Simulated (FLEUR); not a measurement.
## A series of single points on AlP

System: AlP (F-43m, 2 atoms in the cell).
Method: Kohn-Sham DFT of a periodic cell, LDA, all-electron, no spin polarisation (FLEUR MaX-R8.1 (later development tree)).

The 5 runs differ only in the geometry, by an even scaling of the cell at fixed fractional positions. The structure derives from an entry of the Crystallography Open Database.

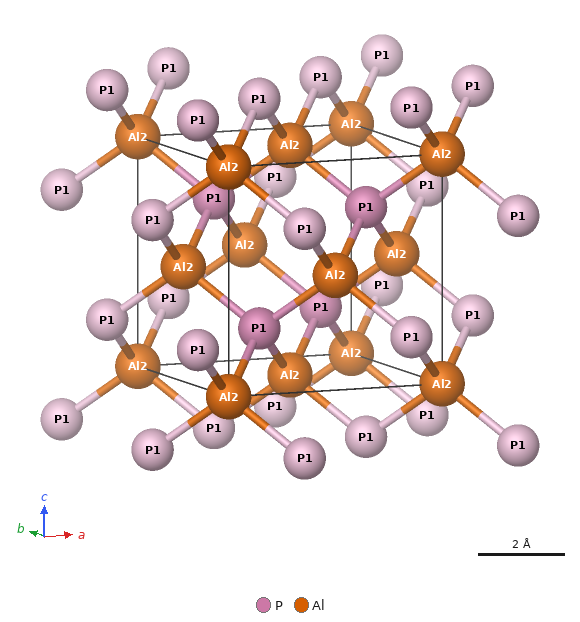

Figure 1. The structure of run 3 (ball-and-stick view of the cell 4 times as large as that of the calculation, set on its symmetry axes, seen slightly off an axis; neighbours outside the cell are drawn fainter; atoms are numbered from 1 in the order of the input).

**Input of run 3**
```
<?xml version="1.0" encoding="UTF-8" standalone="no"?>
<fleurInput fleurInputVersion="0.39">
   <comment>
      AlP                                                                                                 
   </comment>
   <calculationSetup>
      <cutoffs Kmax="4.9" Gmax="15.2" GmaxXC="15.2" numbands="0"/>
      <scfLoop itmax="60" minDistance="0.00001" maxIterBroyd="15" imix="Anderson" alpha="0.05" precondParam="0.0" spinf="2.0" sdNocoIR="T"/>
      <coreElectrons ctail="T" frcor="F" kcrel="0" coretail_lmax="0"/>
      <xcFunctional name="vwn" relativisticCorrections="F"/>
      <magnetism jspins="1"/>
      <soc l_soc="F" theta="0.0" phi="0.0" spav="F"/>
      <expertModes spex="0" secvar="F"/>
      <geometryOptimization l_f="F" forcealpha="1.0" forcemix="BFGS" epsdisp="0.00001" epsforce="0.00001"/>
      <ldaU l_linMix="F" mixParam="0.05" spinf="1.0"/>
   </calculationSetup>
   <cell>
      <bzIntegration valenceElectrons="22.0" mode="hist" fermiSmearingEnergy="0.00183747">
         <kPointListSelection listName="default-1"/>
         <!-- k-points included here -->
         <xi:include xmlns:xi="http://www.w3.org/2001/XInclude" href="kpts.xml"> </xi:include>
      </bzIntegration>
      <!-- symmetry operations included here -->
      <xi:include xmlns:xi="http://www.w3.org/2001/XInclude" href="sym.xml"> </xi:include>
      <bulkLattice scale="1.0000000000">
         <bravaisMatrix>
            <row-1>    0.0000000000000000     5.1504485525972994     5.1504485525972994</row-1>
            <row-2>    5.1504485525972994     0.0000000000000000     5.1504485525972994</row-2>
            <row-3>    5.1504485525972994     5.1504485525972994     0.0000000000000000</row-3>
         </bravaisMatrix>
      </bulkLattice>
   </cell>
   <atomSpecies>
      <species name="Phosphorous (P)" element="P" atomicNumber="15">
         <mtSphere radius="2.0" gridPoints="685" logIncrement="0.017"/>
         <atomicCutoffs lmax="8" lnonsphr="8"/>
         <electronConfig flipSpins="F">
            <coreConfig>(1s1/2) (2s1/2)</coreConfig>
            <valenceConfig>(2p1/2) (2p3/2) (3s1/2) (3p1/2) (3p3/2)</valenceConfig>
            <stateOccupation state="(3p1/2)" spinUp="0.500000" spinDown="0.500000"/>
            <stateOccupation state="(3p3/2)" spinUp="1.000000" spinDown="1.000000"/>
         </electronConfig>
         <energyParameters s="3" p="3" d="3" f="4"/>
         <lo type="SCLO" l="1" n="2" eDeriv="0"/>
         <lo type="SCLO" l="0" n="3" eDeriv="2"/>
         <lo type="SCLO" l="2" n="3" eDeriv="2"/>
         <lo type="SCLO" l="3" n="4" eDeriv="2"/>
      </species>
      <species name="Aluminum (Al)" element="Al" atomicNumber="13">
         <mtSphere radius="2.0" gridPoints="685" logIncrement="0.017"/>
         <atomicCutoffs lmax="8" lnonsphr="8"/>
         <electronConfig flipSpins="F">
            <coreConfig>(1s1/2)</coreConfig>
            <valenceConfig>(2s1/2) (2p1/2) (2p3/2) (3s1/2) (3p1/2) (3p3/2)</valenceConfig>
            <stateOccupation state="(3p1/2)" spinUp="0.166667" spinDown="0.166667"/>
            <stateOccupation state="(3p3/2)" spinUp="0.333333" spinDown="0.333333"/>
         </electronConfig>
         <energyParameters s="3" p="3" d="3" f="4"/>
         <lo type="SCLO" l="0" n="2" eDeriv="0"/>
         <lo type="SCLO" l="1" n="2" eDeriv="0"/>
         <lo type="SCLO" l="2" n="3" eDeriv="2"/>
         <lo type="SCLO" l="3" n="4" eDeriv="2"/>
      </species>
   </atomSpecies>
   <atomGroups>
      <atomGroup species="Phosphorous (P)">
         <relPos label="                   1">-1.000/4.000 -1.000/4.000 -1.000/4.000</relPos>
         <force calculate="T" relaxXYZ="TTT"/>
      </atomGroup>
      <atomGroup species="Aluminum (Al)">
         <relPos label="                   2">.0000000000 .0000000000 .0000000000</relPos>
         <force calculate="T" relaxXYZ="TTT"/>
      </atomGroup>
   </atomGroups>
   <output dos="F" band="F" slice="F">
      <checks vchk="F" cdinf="F"/>
      <bandDOS minEnergy="-.5*Htr" maxEnergy="0.5*Htr" sigma="0.015" storeEVData="T"/>
      <vacuumDOS vacdos="F" integ="F" star="F" nstars="0" locx1="0.0" locy1="0.0" locx2="0.0" locy2="0.0" nstm="0" tworkf="0.0"/>
      <unfoldingBand unfoldBand="F" supercellX="1" supercellY="1" supercellZ="1"/>
      <plotting iplot="0" polar="F">
         <plot TwoD="T" vec1="  1.0  0.0  0.0" vec2="  0.0  1.0  0.0" vec3="  0.0  0.0  1.0" zero="  0.0  0.0  0.0" file="plot"/>
      </plotting>
      <chargeDensitySlicing numkpt="0" minEigenval="0.0" maxEigenval="0.0" nnne="0" pallst="F"/>
      <specialOutput eonly="F"/>
      <moessbauerParams electricFieldGradient="T" isomerShift="T" coreHyperfine="T" valenceHyperfine="T"/>
      <magneticCircularDichroism mcd="F" energyLo="-10.0" energyUp="0.0"/>
   </output>
  <!-- We include the file relax.xml here to enable relaxations (see documentation) -->
  <xi:include xmlns:xi="http://www.w3.org/2001/XInclude" href="relax.xml"> <xi:fallback/> </xi:include>
</fleurInput>
```

Command:
```bash
inpgen -f crystal.txt -profile fastHighL; fleur_MPI
```

Run 2 has the same physical settings and fractional positions; its lattice vectors (Å) are:
```
   0.000000    2.688664    2.688664
   2.688664    0.000000    2.688664
   2.688664    2.688664    0.000000
```

**Results, with one run withheld**

```csv
run,volume per atom (Å³),"free energy per atom, from the lowest run given (meV)",gap on the mesh (eV)
1,19.031,14.84,1.32
2,19.436,?,?
3,20.246,0.00,1.44
4,21.056,12.76,1.51
5,21.461,24.64,1.54
```

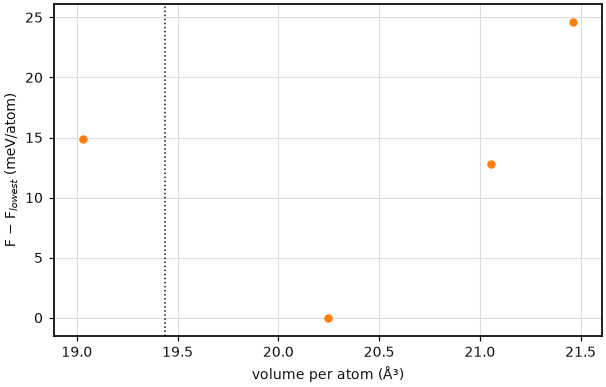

Figure 2. Free energy per atom of the runs given; the dotted line marks run 2.

Fit the runs given and predict run 2.

A quadratic polynomial in V^(−2/3) (the Birch–Murnaghan form), fitted to the 4 runs given, misses them by at most 0.01 meV per atom. With x = V^(−2/3) − 0.13389 Å⁻², it reads F = 1.3051 − 2281.1 x + 6.869e+05 x² (meV per atom). At run 2 it gives 4.73 meV per atom, and the run itself gives 4.71. The fit has its minimum at 20.038 Å³ per atom, where V d²F/dV² gives 89.7 GPa: the bulk modulus at this level, since symmetry fixes the shape and the positions. The gap on the mesh goes, without turning, from 1.32 eV in run 1 to 1.54 eV in run 5; run 2 has 1.36 eV. These are gaps of this functional on this mesh, which can miss the band edges; they aren't the measured gap.

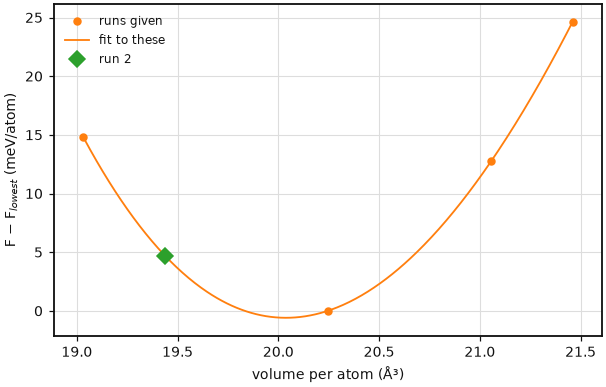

Figure 3. The fit and the withheld run.

**Output (run 2)**
```
Welcome to FLEUR        (www.flapw.de)
      MaX-Release 8.1          (www.max-centre.eu)

 ========== k-point set info ==========
 Selected k-point list: default-1
 k-point list type: mesh
 8 x 8 x 8
 Number of k points: 29

 ------------Calculation Setup---------------------------
 Number of MPI-tasks      :            1
 Number of PE/node        :            1
 Number of OMP-threads    :            1
 Most efficient MPI parallelization for:
           1          29
 Additional eigenvalue parallelization possible
 Number of basis functions:          600
 Approximate size of matrices (H+S) per k-point:         0.011 GB
 --------------------------------------------------------

 Iteration:     1   Distance:       8.65970224 me/bohr^3

 Iteration:     2   Distance:       8.00845009 me/bohr^3

 Iteration:     3   Distance:       3.38099720 me/bohr^3

 Iteration:     4   Distance:       0.89681395 me/bohr^3

 Iteration:     5   Distance:       0.50161462 me/bohr^3

 Iteration:     6   Distance:       0.08329534 me/bohr^3

 Iteration:     7   Distance:       0.09012276 me/bohr^3

 Iteration:     8   Distance:       0.01139206 me/bohr^3

 Iteration:     9   Distance:       0.00325937 me/bohr^3

 Iteration:    10   Distance:       0.00116947 me/bohr^3

 Iteration:    11   Distance:       0.00019552 me/bohr^3

 Iteration:    12   Distance:       0.00013443 me/bohr^3

 Iteration:    13   Distance:       0.00000627 me/bohr^3

 ********************************************************************
 Run finished successfully
 Stop message:
   all done
 ********************************************************************
```

Cost: 5 timed runs behind this (LDA equation of state; inputs of 2 atoms) took 2.3 to 3 min of wall time each (median 2.5 min), on one thread of Arm Neoverse N1. The hosts were shared, so the times are rough.
